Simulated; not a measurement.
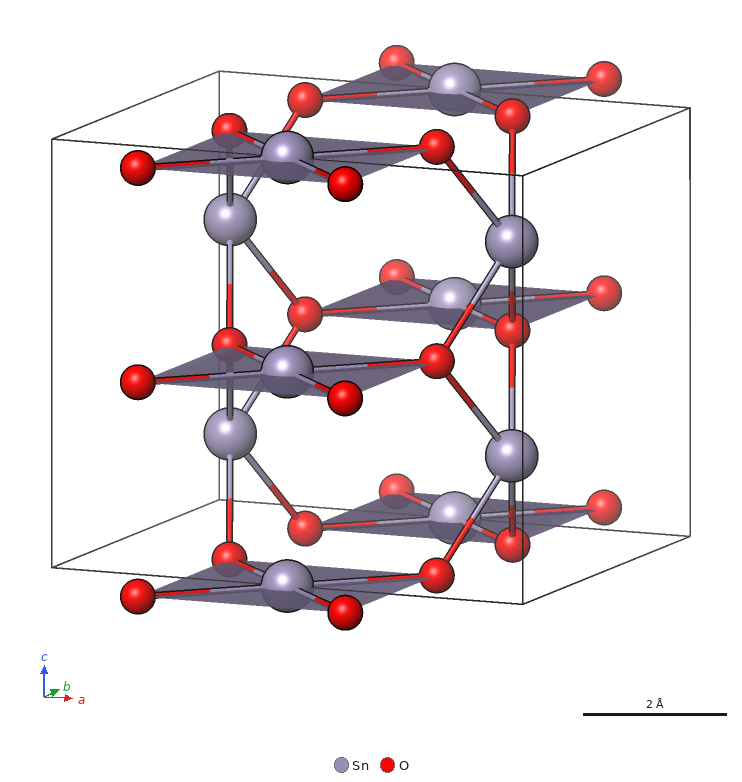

The structure as given in the input (polyhedral view of the cell of the calculation, seen slightly off an axis; polyhedra are completed across the faces of the cell).

# Run report: Sn$_{3}$O$_{4}$, band-structure calculation

Sn$_{3}$O$_{4}$ (14 atoms in the cell), computed with DFT PBE, scalar-relativistic, plane waves, PAW, no spin polarisation.

The structure derives from a Materials Project entry.

**Input**
```yaml
crystal:
  lattice:
    - [7.1964843136, 0.0, 0.0066358109]
    - [0.0, 5.8453674166, 0.0]
    - [-0.006895503, 0.0, 6.0986465819]
  atoms:
    - { symbol: Sn, position: [0.7989685332, 0.5000002816, 0.2500171667] }
    - { symbol: Sn, position: [0.2010314668, 0.5000002816, 0.2499828333] }
    - { symbol: Sn, position: [0.2010314668, 0.4999997184, 0.7499828333] }
    - { symbol: Sn, position: [0.7989685332, 0.4999997184, 0.7500171667] }
    - { symbol: Sn, position: [0.5, 0.0, 0.0] }
    - { symbol: Sn, position: [0.5, 0.0, 0.5] }
    - { symbol: O, position: [0.7200340225, 0.2739681733, 1.0000024878] }
    - { symbol: O, position: [0.2799659775, 0.2739681733, 0.4999975122] }
    - { symbol: O, position: [0.2799659775, 0.7260318267, -2.4878e-06] }
    - { symbol: O, position: [0.7200340225, 0.7260318267, 0.5000024878] }
    - { symbol: O, position: [0.279717676, 0.2737734246, -1.9187e-06] }
    - { symbol: O, position: [0.720282324, 0.2737734246, 0.5000019187] }
    - { symbol: O, position: [0.720282324, 0.7262265754, 1.0000019187] }
    - { symbol: O, position: [0.279717676, 0.7262265754, 0.4999980813] }
basis:
  ecutwfc: 420
kpoints:
  mp_grid: { grid: [6, 6, 6] }
  band_path:
    path:
      - [0.0, 0.0, 0.0]
      - [0.0, 0.5, 0.0]
      - [0.0, 0.5, 0.5]
      - [0.0, 0.0, 0.5]
      - [0.0, 0.0, 0.0]
      - [-0.5, 0.0, 0.5]
      - [-0.5, 0.5, 0.5]
      - [0.0, 0.5, 0.0]
      - [-0.5, 0.5, 0.0]
      - [-0.5, 0.0, 0.0]
      - [0.0, 0.0, 0.0]
    npoints: 10
hamiltonian:
  xc: pbe
scf:
  occupations: { method: gaussian, width: 0.1 }
  n_extra_bands: 35
output:
  forces: true
  stress: true
  eigenvalues: true
  populations: true
  dos: { projected: true, de: 0.02, nscf_kmesh: { grid: [9, 9, 9] } }
  bader: false
  write_density: true
  write_potential: true
  elf: true
  volumetric_format: npy
```

Hardware: 4 threads of Arm Neoverse V1, 24 GiB of memory available, shared host.

Launched with:
```bash
dft run input.yaml --threads 4 --pin off --max-ram 10240MiB --backend cpu --events-out ev --progress --plain --runs-dir out
```

**What the program printed**
```
scf.n_extra_bands = 35 over 66 filled bands (N_el = 132.0): the run solves 101 bands
Engine: dft, aarch64-unknown-linux-gnu
Pseudopotentials: kind: paw
Pseudopotential: Sn, paw, valence charge 14, recommended cutoff 420 eV (normal), Sn.paw
Pseudopotential: O, paw, valence charge 6, recommended cutoff 420 eV (normal), O.paw
Functional definition: PBE
  parameter kappa = 0.804
  parameter beta = 0.06672455060314922
  exchange = pbe_x(kappa = kappa, mu = beta*pi^2/3)
  correlation = pbe_c(beta = beta)
Crystal: 14 atoms, lattice volume = 256.547 Å³
Basis set: ecut = 420 eV, 4995 PW (Γ), exchange–correlation on 100×80×90 points (8 copies of the dense FFT grid, shifted against one another)
Bands: 101, of which v1, the nominal top of the filled ones, is band 66 counted from 1 (65 counted from 0)
Symmetry: 4 space group operations
Space group: P2/c (ITA 13), of the structure as read, at distance tolerance 6.4e-5 Å
k-points: 80 of 216
Non-local potential: Sn, projectors of the file, l = 0: 2, l = 1: 2, l = 2: 2, l = 3: 2
Non-local potential: O, projectors of the file, l = 0: 2, l = 1: 2, l = 2: 1
PAW form: soft (Blöchl's): semilocal exchange-correlation on the pseudo side does not see the compensation charge
PAW one-centre angular grid: Sn, 590 points (default); XC on 64 Gauss nodes
PAW one-centre angular grid: O, 110 points (default); XC on 64 Gauss nodes
Initial density: superposition of atomic densities (neutral atoms: chi_scale 0, normalization atom), corrected by the library's trained network
Initial wavefunctions: pseudopotential atomic-orbital guess
Functional: x = pbe(κ = 0.804, μ = 0.2195149727645171), c = pbe(β = 0.06672455060314922)
SCF iter   1: F=—  HF=-40681.215492 eV  |F-HF|=—  |Δ(HF+E_count)|=         —  Δρ=3.46e-3  dr2=4.12e-2  ethr=1.77e-3  ⟨swp⟩=5.3  Hψ=34369  notcnv=0  defer=1408
preconditioner: auto → Resta (q_TF=auto, 2.442 Å⁻¹)  ε∞=2.5  [insulator: Δε(μ)=0.178 eV  Ē_g=21.475 eV  σ=0.100 eV  W_gap=0.77  n_scr=64 (ndim 8)  ℏωp=26.6 eV  f_vac=0.166  D(μ)=0.20/eV (n_scr^D=0)  ε∞_Penn≈2.5]
SCF iter   2: F=—  HF=-40681.211946 eV  |F-HF|=—  |Δ(HF+E_count)|=   3.55e-3  Δρ=1.83e-3  dr2=9.87e-3  ethr=3.12e-5  ⟨swp⟩=1.5  Hψ=9810  notcnv=0  defer=1550
SCF iter   3: F=—  HF=-40681.211902 eV  |F-HF|=—  |Δ(HF+E_count)|=   4.34e-5  Δρ=3.11e-4  dr2=3.56e-4  ethr=7.48e-6  ⟨swp⟩=2.0  Hψ=8036  notcnv=0  defer=1550
SCF iter   4: F=—  HF=-40681.212043 eV  |F-HF|=—  |Δ(HF+E_count)|=   1.40e-4  Δρ=1.13e-4  dr2=3.79e-5  ethr=2.70e-7  ⟨swp⟩=2.0  Hψ=10885  notcnv=0  defer=1550
SCF iter   5: F=—  HF=-40681.211514 eV  |F-HF|=—  |Δ(HF+E_count)|=   5.29e-4  Δρ=1.41e-4  dr2=4.98e-5  ethr=2.87e-8  ⟨swp⟩=2.0  Hψ=8706  notcnv=0  defer=1550
SCF iter   6: F=—  HF=-40681.211508 eV  |F-HF|=—  |Δ(HF+E_count)|=   6.17e-6  Δρ=6.06e-5  dr2=9.36e-6  ethr=2.87e-8  ⟨swp⟩=2.0  Hψ=8643  notcnv=0  defer=1550
SCF iter   7: F=—  HF=-40681.211507 eV  |F-HF|=—  |Δ(HF+E_count)|=   8.10e-7  Δρ=2.18e-5  dr2=1.08e-6  ethr=7.09e-9  ⟨swp⟩=2.0  Hψ=7680  notcnv=0  defer=1550
SCF iter   8: F=-40681.211507 eV  HF=-40681.211507 eV  |F-HF|=3.71e-8  |Δ(HF+E_count)|=   1.57e-7  Δρ=3.99e-6  dr2=5.30e-8  ethr=7.58e-11  ⟨swp⟩=18.9  Hψ=75942  notcnv=0
SCF 1 converged in 8 iterations: F = -40681.211507 eV  dr2 = 5.30e-8
  greatest PAW one-centre occupation: 0.995 electrons in one spin orbital (limit 2), on the Sn atom at site 2 (counted from 0), in its partial waves of l = 2
```

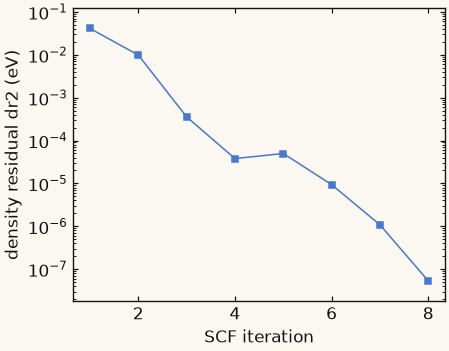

Convergence of the self-consistent field: density residual dr2 against the SCF iteration. The residual falls almost steadily, with no more than small rises.

```
NSCF: frozen V_eff on 101 k-points
NSCF: frozen V_eff on 205 k-points
SCF converged after 8 iterations
Free energy (F): -40681.211507 eV
Harris-Foulkes:  -40681.211507 eV  (|F-HF|=3.71e-8)
Internal energy: -40681.210386 eV  (E = F + TS)
E sigma→0 (E₀):  -40681.210946 eV
Entropy (-TS):   -0.001121 eV (-0.080 meV/atom)
Fermi energy:    7.043468 eV
--- Per-component energies (eV) ---
  E_band       = -849.399801
  E_kinetic    = 2518.024885
  E_local      = -10865.286617  (includes V_loc(G=0)·N_el)
  E_nonlocal   = 199.678095
  E_hartree    = 5540.581367
  E_xc         = -2873.095431
  E_vxc        = -1315.722939  (∫ρ·V_xc dr)
  E_paw        = -26114.591637  (= ΣΔE_a)
  E_vpaw       = -2467.266640  (= ΣTr[D̂ρ^β])
  E_aug_tail   = 0.019185  (compensation charges beyond the density's cutoff)
  E_ewald      = -9086.540234
  E_smearing   = -0.001121  (= −TS)
  E_closure    = 0.000000  (closes the sum)
  Σ components = -40681.211507   (vs F -40681.211507, Δ=0.00e0)
--- Forces (eV/Å), atoms counted from 1 ---
  atom   1  Sn     0.00040253     0.00000501     0.00002543
  atom   2  Sn    -0.00040253     0.00000501    -0.00002543
  atom   3  Sn    -0.00040253    -0.00000501    -0.00002543
  atom   4  Sn     0.00040253    -0.00000501     0.00002543
  atom   5  Sn    -0.00000000    -0.00000000     0.00000000
  atom   6  Sn     0.00000000     0.00000000     0.00000000
  atom   7  O     -0.00116881    -0.00211305    -0.00007885
  atom   8  O      0.00116881    -0.00211305     0.00007885
  atom   9  O      0.00116881     0.00211305     0.00007885
  atom  10  O     -0.00116881     0.00211305    -0.00007885
  atom  11  O      0.00215962    -0.00149703     0.00005270
  atom  12  O     -0.00215962    -0.00149703    -0.00005270
  atom  13  O     -0.00215962     0.00149703    -0.00005270
  atom  14  O      0.00215962     0.00149703     0.00005270
  max |Σ_I F_I| component: 5.42e-20 eV/Å
--- Stress (GPa, compression-positive) ---
       -0.008294       0.000000       0.005508
        0.000000       0.003038      -0.000000
        0.005508      -0.000000      -0.018714
  P = ⅓ Tr σ = -0.0080 GPa (-0.080 kbar)
--- Band table (eV; the first three rows and the last of 80) ---
  k-point 0: bands = ["-14.9659", "-14.9468", "-14.8553", "-14.7134", "-14.5868", "-14.4745", "-14.4455", "-14.4350", "-14.3856", "-14.3441", "-14.3360", "-14.2941", "-14.2712", "-14.2616", "-14.2440", "-14.2400", "-14.2072", "-14.1883", "-14.1027", "-14.0700", "-13.9553", "-13.9493", "-13.8937", "-13.7937", "-13.7904", "-13.7737", "-13.7604", "-13.6730", "-13.6712", "-13.6322", "-11.6511", "-11.3850", "-11.0110", "-10.9185", "-10.7749", "-10.3640", "-9.6337", "-9.2923", "-2.2476", "-1.2133", "-0.2352", "-0.0951", "0.0562", "1.2546", "1.4709", "1.9354", "2.2207", "2.2754", "2.4041", "3.3739", "3.6652", "3.7787", "3.8570", "3.9072", "3.9906", "4.3300", "4.6921", "4.7391", "4.9219", "4.9722", "5.0912", "5.3752", "5.4547", "5.6408", "6.6779", "6.7319", "7.1769", "7.4288", "9.6870", "9.7097", "9.8070", "10.6254", "11.1381", "12.7123", "12.7623", "12.8913", "13.2262", "13.5115", "13.7813", "13.9879", "14.0908", "14.8296", "15.2937", "15.3921", "15.5812", "15.8897", "15.9641", "16.5067", "16.6972", "17.1419", "17.2869", "17.6942", "18.0689", "18.1895", "18.3193", "18.3988", "18.5610", "19.1250", "19.5210", "20.2056", "20.4821"]
  k-point 1: bands = ["-14.9331", "-14.9130", "-14.8256", "-14.6788", "-14.5836", "-14.4667", "-14.4531", "-14.4487", "-14.4306", "-14.3379", "-14.3357", "-14.3103", "-14.3010", "-14.2658", "-14.2428", "-14.2426", "-14.2161", "-14.1933", "-14.1284", "-14.1036", "-13.9405", "-13.9332", "-13.8955", "-13.7858", "-13.7826", "-13.7727", "-13.7613", "-13.6813", "-13.6794", "-13.6536", "-11.6139", "-11.3567", "-11.0612", "-10.9537", "-10.6929", "-10.2892", "-9.7078", "-9.3633", "-2.1696", "-1.1613", "-0.1714", "-0.1413", "0.0753", "1.2947", "1.4058", "2.0736", "2.3284", "2.3623", "2.3655", "3.3161", "3.5076", "3.5857", "3.6958", "3.9045", "4.0351", "4.6333", "4.6418", "4.6591", "4.6987", "4.8032", "5.1108", "5.3556", "5.4671", "5.6276", "5.6886", "7.1068", "7.7556", "8.0465", "9.7976", "9.8559", "9.9506", "10.6588", "11.2517", "12.5640", "12.6108", "12.8777", "13.2475", "13.5074", "13.9822", "14.0392", "14.1046", "14.2613", "14.6330", "15.2072", "15.4748", "15.9203", "16.0615", "16.1689", "16.5728", "17.0990", "17.4062", "17.7960", "18.2149", "18.2411", "18.4170", "18.4751", "18.8324", "19.4410", "19.9079", "20.1485", "20.6939"]
  k-point 2: bands = ["-14.8398", "-14.8174", "-14.7481", "-14.5955", "-14.5880", "-14.5517", "-14.5372", "-14.4546", "-14.4430", "-14.3544", "-14.3426", "-14.3387", "-14.3073", "-14.2652", "-14.2544", "-14.2493", "-14.2203", "-14.2161", "-14.1912", "-14.1758", "-13.9241", "-13.9009", "-13.8736", "-13.7702", "-13.7640", "-13.7638", "-13.7612", "-13.7120", "-13.7038", "-13.7015", "-11.5090", "-11.2778", "-11.1918", "-11.0462", "-10.4755", "-10.0887", "-9.9103", "-9.5565", "-1.9432", "-1.2554", "-0.0535", "0.0435", "0.1182", "1.0547", "1.4990", "2.4210", "2.4667", "2.4686", "2.7566", "2.7612", "3.2100", "3.2358", "3.7732", "3.8228", "4.0500", "4.1575", "4.5073", "4.5125", "4.5345", "4.5948", "5.1618", "5.3025", "5.5004", "5.5924", "5.7189", "6.8616", "8.4497", "9.5395", "9.6341", "10.1773", "10.5937", "10.7786", "11.6049", "12.1574", "12.4023", "12.7791", "12.9768", "13.3057", "13.5790", "13.7823", "13.8625", "14.0028", "14.2948", "14.4437", "14.6945", "16.1177", "16.1673", "16.3445", "16.9826", "17.2005", "17.9188", "17.9436", "17.9857", "18.3408", "18.5258", "18.7459", "19.3914", "19.4450", "20.4886", "20.5357", "20.5799"]
  k-point 79: bands = ["-14.6837", "-14.6837", "-14.6766", "-14.6766", "-14.6658", "-14.6658", "-14.4917", "-14.4917", "-14.4046", "-14.4046", "-14.3444", "-14.3444", "-14.2645", "-14.2645", "-14.2583", "-14.2583", "-14.2580", "-14.2580", "-14.2077", "-14.2077", "-13.9663", "-13.9663", "-13.7709", "-13.7709", "-13.7663", "-13.7663", "-13.7349", "-13.7349", "-13.7314", "-13.7314", "-11.2151", "-11.2151", "-10.9544", "-10.9544", "-10.2769", "-10.2769", "-10.1766", "-10.1766", "-0.6050", "-0.6050", "0.1221", "0.1221", "0.2045", "0.2045", "1.8949", "1.8949", "2.3745", "2.3745", "2.7431", "2.7431", "2.9404", "2.9404", "3.4565", "3.4565", "3.6732", "3.6732", "3.6739", "3.6739", "4.7775", "4.7775", "4.9044", "4.9044", "6.0143", "6.0143", "6.8797", "6.8797", "9.1154", "9.1154", "11.2715", "11.2715", "11.4561", "11.4561", "11.7192", "11.7192", "11.8214", "11.8214", "12.4663", "12.4663", "13.0090", "13.0090", "13.5663", "13.5663", "15.0845", "15.0845", "16.5742", "16.5742", "17.0136", "17.0136", "17.4455", "17.4455", "17.9081", "17.9081", "18.1352", "18.1352", "18.1778", "18.1778", "19.9410", "19.9410", "19.9947", "19.9947", "20.1899"]
--- Löwdin populations: 14 sites ---
  site symbol       q [e]
     0     Sn     12.7502
     1     Sn     12.7502
     2     Sn     12.7502
     3     Sn     12.7502
     4     Sn     13.0513
     5     Sn     13.0513
     6      O      6.7791
     7      O      6.7791
     8      O      6.7791
     9      O      6.7791
    10      O      6.7791
    11      O      6.7791
    12      O      6.7791
    13      O      6.7791
  spilling = 0.005025 (of n_electrons = 132.000000)
```

**File populations.tsv**
```
# site	symbol	l	j	q
# orbitals = lowdin
# n_electrons = 132.000000
# spilling = 0.005025
0	Sn	0_5S	-	1.139102
0	Sn	1_5P	-	1.620377
0	Sn	2_4D	-	9.990764
1	Sn	0_5S	-	1.139102
1	Sn	1_5P	-	1.620377
1	Sn	2_4D	-	9.990764
2	Sn	0_5S	-	1.139102
2	Sn	1_5P	-	1.620377
2	Sn	2_4D	-	9.990764
3	Sn	0_5S	-	1.139102
3	Sn	1_5P	-	1.620377
3	Sn	2_4D	-	9.990764
4	Sn	0_5S	-	1.352914
4	Sn	1_5P	-	1.703520
4	Sn	2_4D	-	9.994895
5	Sn	0_5S	-	1.352914
5	Sn	1_5P	-	1.703520
5	Sn	2_4D	-	9.994895
6	O	0_2S	-	1.779665
6	O	1_2P	-	4.999464
7	O	0_2S	-	1.779665
7	O	1_2P	-	4.999464
8	O	0_2S	-	1.779665
8	O	1_2P	-	4.999464
9	O	0_2S	-	1.779665
9	O	1_2P	-	4.999464
10	O	0_2S	-	1.779794
10	O	1_2P	-	4.999356
11	O	0_2S	-	1.779794
11	O	1_2P	-	4.999356
12	O	0_2S	-	1.779794
12	O	1_2P	-	4.999356
13	O	0_2S	-	1.779794
13	O	1_2P	-	4.999356
```

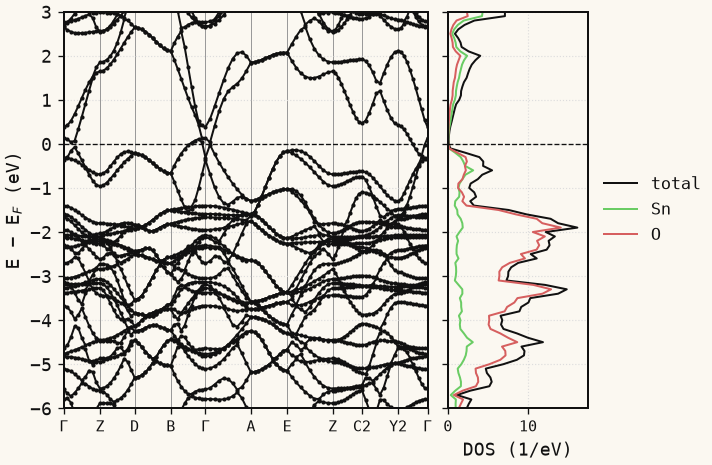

Band structure along Γ–Z–D–B–Γ–A–E–Z–C2–Y2–Γ and density of states (projected on Löwdin-orthogonalised atomic shells), with energies from the Fermi level. Bands cross the Fermi level: a metal at this level of theory.

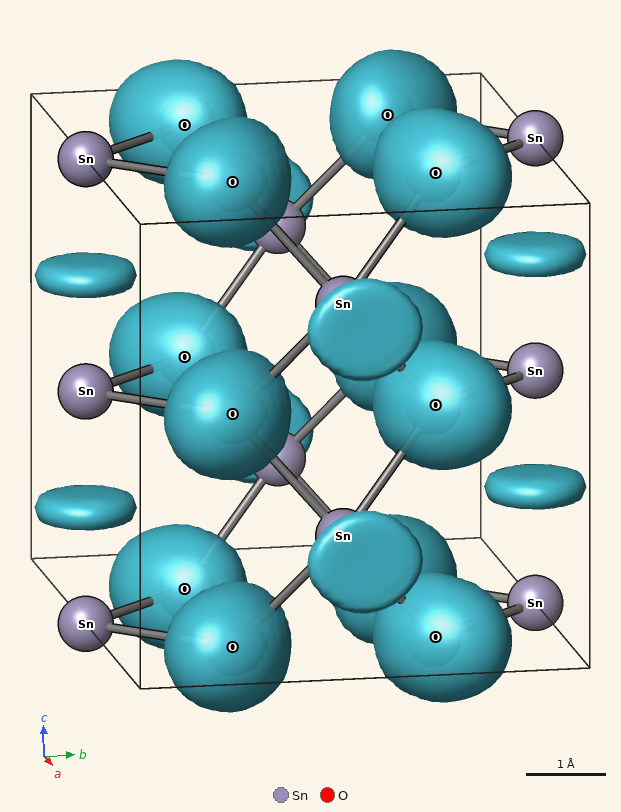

Isosurface of the electron localisation function at 0.7 (cyan), seen slightly off an axis. Core shells and regions of very low density are left out. Sticks mark near contacts. The outline is the calculation cell. Values along some short contacts: Sn–O (2.10 Å): the ELF is about 0.25 at the midpoint; a polar contact without a shared pair, in a metal. Sn–Sn (2.89 Å): the ELF peaks at about 0.80 between the atoms (a covalent bond). The plotted fields are those of the smooth pseudo-waves, so they aren't physical inside the PAW spheres.

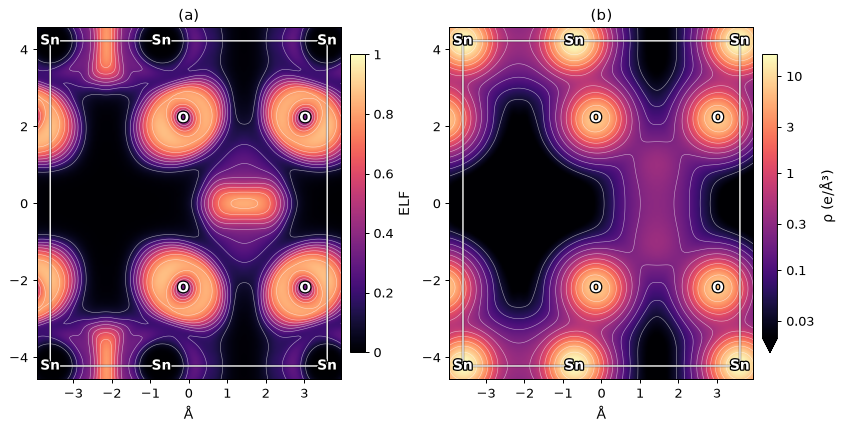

(a) ELF; (b) valence charge density (pseudo) on the (011̄) plane of the calculation cell. Atoms in the plane: Sn and O. Sn–O (2.10 Å): the density is about 0.63 e/Å³ at the midpoint; the ELF is about 0.25 at the midpoint (no shared pair; the contact is polar). The density dies away to nearly zero in the voids.

**Results in brief**

```csv
quantity,value
outcome,converged
space group (tolerance 0.01 Å),Pmmm (47)
electrons treated,132
free energy,−40681.2115 eV
Fermi energy,7.043 eV
gap on the k-point mesh,none (metallic)
pressure,−0.01 GPa
largest force (length of the vector),0.003 eV/Å
wall time,3.2 min (CPU time 12 min)
peak memory,3.1 GiB
```
